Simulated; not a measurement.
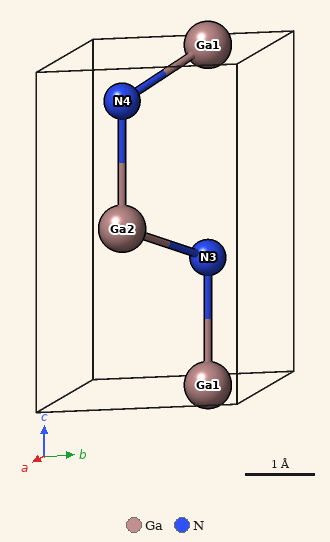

The input geometry of the first run (ball-and-stick view of the cell of the calculation, seen slightly off an axis; atoms are numbered from 1 in the order of the input). Near neighbours in the crystal (not all of them lie inside the picture): Ga has 4 N at 1.85 to 1.89 Å; N has 4 Ga at 1.85 to 1.89 Å.

**What a change does: single-point calculation on GaN**

System: GaN (P6₃mc, 4 atoms in the cell).
Method of the first run: DFT PBEsol, scalar-relativistic, plane waves, PAW, no spin polarisation.

The structure derives from an entry of the Crystallography Open Database. Text and figures count atoms from 1; the logs count them from 0 in places.

**The input, the first run**
```yaml
crystal:
  lattice:
    - [3.0209996775, 0.0, 0.0]
    - [-1.5104998388, 2.6162624655, 0.0]
    - [0.0, 0.0, 5.03685]
  atoms:
    - { symbol: Ga, position: [0.3333333333, 0.6666666667, 0.0] }
    - { symbol: Ga, position: [0.6666666667, 0.3333333333, 0.5] }
    - { symbol: "N", position: [0.3333333333, 0.6666666667, 0.375] }
    - { symbol: "N", position: [0.6666666667, 0.3333333333, 0.875] }
basis:
  ecutwfc: 420
kpoints:
  mp_grid: { grid: [12, 12, 6] }
hamiltonian:
  xc: pbesol
scf:
  occupations: { method: gaussian, width: 0.05 }
output:
  forces: true
  stress: true
  eigenvalues: true
```

Command:
```bash
dft run input.yaml --threads 1 --pin off --max-ram 1228MiB --backend cpu --events-out ev --progress --plain --runs-dir out
```

Hardware: 1 thread of an x86-64 CPU, shared host.

**Output, shortened to warnings, some set-up lines, iterations and results (the first run)**
```
Basis set: ecut = 420 eV, 761 PW (Γ), exchange–correlation on 48×48×72 points (8 copies of the dense FFT grid, shifted against one another)
Symmetry: 12 space group operations
k-points: 76 of 864 (time reversal used)
Initial density: superposition of atomic densities (neutral atoms: chi_scale 0, normalization atom), corrected by the library's trained network
[...]
SCF iter   1: F=—  HF=-8245.165018 eV  |F-HF|=—  |Δ(HF+E_count)|=         —  Δρ=1.29e-2  dr2=5.97e-2  ethr=1.77e-3  ⟨swp⟩=5.4  Hψ=7106  notcnv=0
SCF iter   2: F=—  HF=-8245.147101 eV  |F-HF|=—  |Δ(HF+E_count)|=   1.79e-2  Δρ=2.12e-3  dr2=1.80e-3  ethr=1.66e-4  ⟨swp⟩=2.4  Hψ=3302  notcnv=0
SCF iter   3: F=—  HF=-8245.146669 eV  |F-HF|=—  |Δ(HF+E_count)|=   4.32e-4  Δρ=6.88e-4  dr2=6.02e-5  ethr=5.00e-6  ⟨swp⟩=2.2  Hψ=2404  notcnv=0
SCF iter   4: F=—  HF=-8245.146646 eV  |F-HF|=—  |Δ(HF+E_count)|=   2.37e-5  Δρ=2.27e-4  dr2=7.23e-6  ethr=1.67e-7  ⟨swp⟩=2.3  Hψ=3000  notcnv=0
SCF iter   5: F=—  HF=-8245.146646 eV  |F-HF|=—  |Δ(HF+E_count)|=   7.10e-7  Δρ=3.96e-5  dr2=2.09e-7  ethr=2.01e-8  ⟨swp⟩=2.8  Hψ=3286  notcnv=0
SCF iter   6: F=-8245.146646 eV  HF=-8245.146646 eV  |F-HF|=8.46e-10  |Δ(HF+E_count)|=   9.72e-8  Δρ=4.10e-6  dr2=1.87e-9  ethr=2.78e-10  ⟨swp⟩=4.2  Hψ=6243  notcnv=0
SCF 1 converged in 6 iterations: F = -8245.146646 eV  dr2 = 1.87e-9
SCF converged after 6 iterations
Free energy (F): -8245.146646 eV
Harris-Foulkes:  -8245.146646 eV  (|F-HF|=8.46e-10)
Internal energy: -8245.146646 eV  (E = F + TS)
E sigma→0 (E₀):  -8245.146646 eV
Fermi energy:    13.186243 eV
--- Per-component energies (eV) ---
  E_band       = 55.011581
  E_kinetic    = 505.682359
  E_local      = -3684.191631  (includes V_loc(G=0)·N_el)
  E_nonlocal   = 952.116349
  E_hartree    = 1713.297833
  E_xc         = -260.045586
  E_vxc        = -273.747383  (∫ρ·V_xc dr)
  E_paw        = -4150.957312  (= ΣΔE_a)
  E_vpaw       = -871.443455  (= ΣTr[D̂ρ^β])
  E_aug_tail   = -0.000064  (compensation charges beyond the density's cutoff)
  E_ewald      = -3322.830749
  E_core_change = 1.782153  (= ΣΔE_core)
  E_smearing   = -0.000000  (= −TS)
  E_closure    = -0.000000  (closes the sum)
  Σ components = -8245.146646   (vs F -8245.146646, Δ=0.00e0)
--- Forces (eV/Å), atoms counted from 1 ---
  atom   1  Ga    -0.00000000     0.00000000     0.33891626
  atom   2  Ga     0.00000000    -0.00000000     0.33891626
  atom   3  N      0.00000000    -0.00000000    -0.33891660
  atom   4  N     -0.00000000     0.00000000    -0.33891660
  max |Σ_I F_I| component: 6.73e-7 eV/Å
--- Stress (GPa, compression-positive) ---
       37.468862      -0.000000       0.000000
       -0.000000      37.468862       0.000000
        0.000000      -0.000000      26.060943
  P = ⅓ Tr σ = 33.6662 GPa (336.662 kbar)
```

The second run used a changed input.

**The two runs side by side**

```csv
quantity,the first run,the second run
outcome,converged,converged
free energy per atom (eV),−2061.2867,−2055.2517
gap on the mesh (eV),2.65,1.74
pressure (GPa),33.67,42.77
largest force (eV/Å),0.339,0.129
SCF iterations,6,7
irreducible k-points,76,436
plane waves at Γ,761,251
wall time (shared host),2.2 s,5.1 s
```

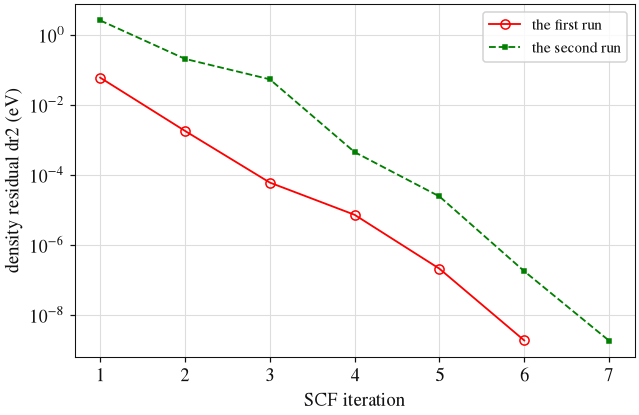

Convergence of the two runs: density residual dr2 against the SCF iteration. The first run takes 6 iterations in all, and the second run takes 7.

Which change of the input explains these differences?

The change (lines with − go, lines with + come):
```diff
+  symmetry: { detect: false }
-  ecutwfc: 420
+  ecutwfc: "14.7 Ry"
```

The free energy of the second run is 6035.0 meV per atom higher, which measures how much it depends on this numerical setting. The gap on the mesh goes from 2.65 to 1.74 eV. The pressure goes from 33.67 to 42.77 GPa. The largest force goes from 0.339 to 0.129 eV/Å. More plane waves can only lower the energy of a fixed Hamiltonian, so the higher cutoff gives the lower value. The SCF takes 7 iterations against 6. The irreducible k-points go from 76 to 436. The plane waves at Γ go from 761 to 251.

**Output, shortened to warnings, some set-up lines, iterations and results (the second run)**
```
Warning: basis.ecutwfc = 200.00368890801178 eV is below the records' recommended 420 eV, and the density's cutoff is lower with it unless basis.ecutrho_ratio is high enough to keep the records' density cutoff: compare with a run at a higher cutoff
Basis set: ecut = 200.00368890801178 eV, 251 PW (Γ), exchange–correlation on 30×30×48 points (8 copies of the dense FFT grid, shifted against one another)
Symmetry: 1 space group operations
k-points: 436 of 864 (time reversal used)
Initial density: superposition of atomic densities (neutral atoms: chi_scale 0, normalization atom), corrected by the library's trained network
[...]
SCF iter   1: F=—  HF=-8226.043853 eV  |F-HF|=—  |Δ(HF+E_count)|=         —  Δρ=1.16e-1  dr2=2.57e0  ethr=1.77e-3  ⟨swp⟩=4.4  Hψ=36300  notcnv=0
SCF iter   2: F=—  HF=-8221.214041 eV  |F-HF|=—  |Δ(HF+E_count)|=    4.83e0  Δρ=3.30e-2  dr2=2.05e-1  ethr=1.77e-3  ⟨swp⟩=3.0  Hψ=24496  notcnv=0
SCF iter   3: F=—  HF=-8221.021985 eV  |F-HF|=—  |Δ(HF+E_count)|=   1.92e-1  Δρ=1.62e-2  dr2=5.35e-2  ethr=5.71e-4  ⟨swp⟩=2.0  Hψ=19184  notcnv=0
SCF iter   4: F=—  HF=-8221.007054 eV  |F-HF|=—  |Δ(HF+E_count)|=   1.49e-2  Δρ=1.21e-3  dr2=4.46e-4  ethr=1.49e-4  ⟨swp⟩=2.0  Hψ=13950  notcnv=0
SCF iter   5: F=—  HF=-8221.006776 eV  |F-HF|=—  |Δ(HF+E_count)|=   2.78e-4  Δρ=3.28e-4  dr2=2.42e-5  ethr=1.24e-6  ⟨swp⟩=2.0  Hψ=17440  notcnv=0
SCF iter   6: F=—  HF=-8221.006782 eV  |F-HF|=—  |Δ(HF+E_count)|=   6.09e-6  Δρ=2.94e-5  dr2=1.77e-7  ethr=6.72e-8  ⟨swp⟩=2.7  Hψ=17635  notcnv=0
SCF iter   7: F=-8221.006782 eV  HF=-8221.006782 eV  |F-HF|=7.64e-11  |Δ(HF+E_count)|=   5.68e-9  Δρ=3.16e-6  dr2=1.84e-9  ethr=2.78e-10  ⟨swp⟩=4.0  Hψ=29250  notcnv=0
SCF 1 converged in 7 iterations: F = -8221.006782 eV  dr2 = 1.84e-9
SCF converged after 7 iterations
Free energy (F): -8221.006782 eV
Harris-Foulkes:  -8221.006782 eV  (|F-HF|=7.64e-11)
Internal energy: -8221.006782 eV  (E = F + TS)
E sigma→0 (E₀):  -8221.006782 eV
Fermi energy:    12.960678 eV
--- Per-component energies (eV) ---
  E_band       = -33.073589
  E_kinetic    = 530.618953
  E_local      = -3670.919900  (includes V_loc(G=0)·N_el)
  E_nonlocal   = 1021.728200
  E_hartree    = 1710.383457
  E_xc         = -266.366675
  E_vxc        = -281.729715  (∫ρ·V_xc dr)
  E_paw        = -4225.302280  (= ΣΔE_a)
  E_vpaw       = -1053.438621  (= ΣTr[D̂ρ^β])
  E_aug_tail   = -0.099941  (compensation charges beyond the density's cutoff)
  E_ewald      = -3322.830749
  E_core_change = 1.782153  (= ΣΔE_core)
  E_smearing   = -0.000000  (= −TS)
  E_closure    = -0.000000  (closes the sum)
  Σ components = -8221.006782   (vs F -8221.006782, Δ=0.00e0)
--- Forces (eV/Å), atoms counted from 1 ---
  atom   1  Ga     0.00000001     0.00000002     0.12868589
  atom   2  Ga     0.00000001     0.00000001     0.12869799
  atom   3  N     -0.00000000     0.00000000    -0.12868499
  atom   4  N     -0.00000001    -0.00000002    -0.12869047
  max |Σ_I F_I| component: 8.42e-6 eV/Å
--- Stress (GPa, compression-positive) ---
       47.053974       0.000000       0.000000
        0.000000      47.053974       0.000000
        0.000000       0.000000      34.195841
  P = ⅓ Tr σ = 42.7679 GPa (427.679 kbar)
```

For the first run: The cell is under a pressure of 34 GPa at this level, so it is not at its equilibrium volume. For the second run: These settings are looser than, or depart from, a standard set-up, so the numbers are not reference values for this system. Warnings: the cutoff is below the recommended one.
